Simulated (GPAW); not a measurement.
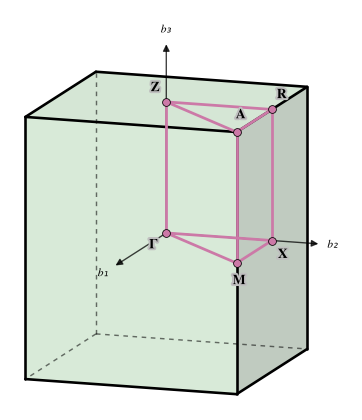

Crystal: CeSb, a cell listed in the Materials Project, as set up for an electronic-structure calculation. The first Brillouin zone and its special points. The drawing is computed from the coordinates (standard cell, symmetry found to 0.002 Å).

Space group No. 123, P4/mmm; a = 4.072 Å, b = 4.072 Å, c = 3.379 Å, α = 90.00°, β = 90.00°, γ = 90.00°.

Labels and path follow the convention of Hinuma et al. (2017), as computed by seekpath; the arrows show the directions of the reciprocal primitive vectors b₁, b₂, b₃, in which coordinates are given; lengths include the factor 2π.

> List the special points with their coordinates and distances from Γ.

```json
{"point": "Γ", "k₁": "0", "k₂": "0", "k₃": "0", "length of k (1/Å)": "0.000"}
{"point": "Z", "k₁": "0", "k₂": "0", "k₃": "1/2", "length of k (1/Å)": "0.930"}
{"point": "M", "k₁": "1/2", "k₂": "1/2", "k₃": "0", "length of k (1/Å)": "1.091"}
{"point": "A", "k₁": "1/2", "k₂": "1/2", "k₃": "1/2", "length of k (1/Å)": "1.433"}
{"point": "R", "k₁": "0", "k₂": "1/2", "k₃": "1/2", "length of k (1/Å)": "1.208"}
{"point": "X", "k₁": "0", "k₂": "1/2", "k₃": "0", "length of k (1/Å)": "0.772"}
```

> What is the zone's volume?

(2π)³ over the primitive cell's volume of 56.03 Å³: 4.43 Å⁻³.

Time and hardware: the PBE single point behind this (2 atoms in its input) took 3.9 min on one thread of Arm Neoverse V1. The host was shared with other jobs.
